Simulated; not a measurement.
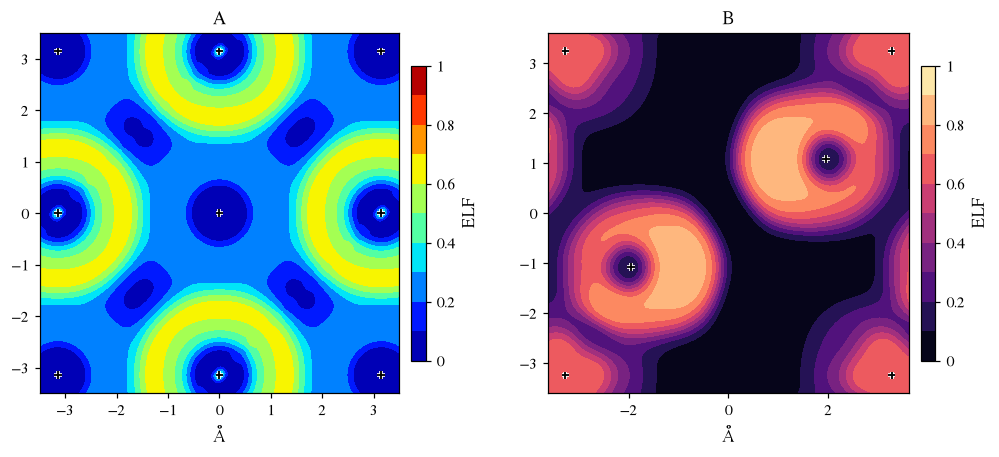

The ELF of 2 systems, each on a plane through atoms (crosses mark nuclei in the plane).

Theory: DFT PBE, scalar-relativistic, plane waves, PAW.

System 1: PtSe2, the (110) plane of the conventional cell. Space group P-3m1.

```
Pt Se
1.0
     3.75166    0.00000    0.00000
    -1.87583    3.24903    0.00000
     0.00000    0.00000    6.52688
Pt Se
1 2
Direct
  0.00000 0.00000 0.00000
  0.33333 0.66667 0.20019
  0.66667 0.33333 0.79981
```

System 2: InTe, the (100) plane of the conventional cell. Space group Fm-3m; computed without spin polarisation.

Match each panel to its system.

Panel A is system 2, InTe: the plane holds In and Te. In–Te (3.14 Å): the ELF peaks at about 0.65 in the valence shell of Te, 1.3 Å from its nucleus, and drops to about 0.20 between the two atoms. Panel B is system 1, PtSe2: the plane holds Pt and Se. Pt–Se (2.53 Å): the ELF is about 0.50 at the midpoint.

Time and hardware: of two timed runs behind this (PBE cell relaxation; inputs of 2 to 3 atoms), the shorter took 16 s of wall time and the longer 37 s, on one thread of Arm Neoverse N1 or Arm Neoverse V2. The hosts were shared, and the program was a development build.
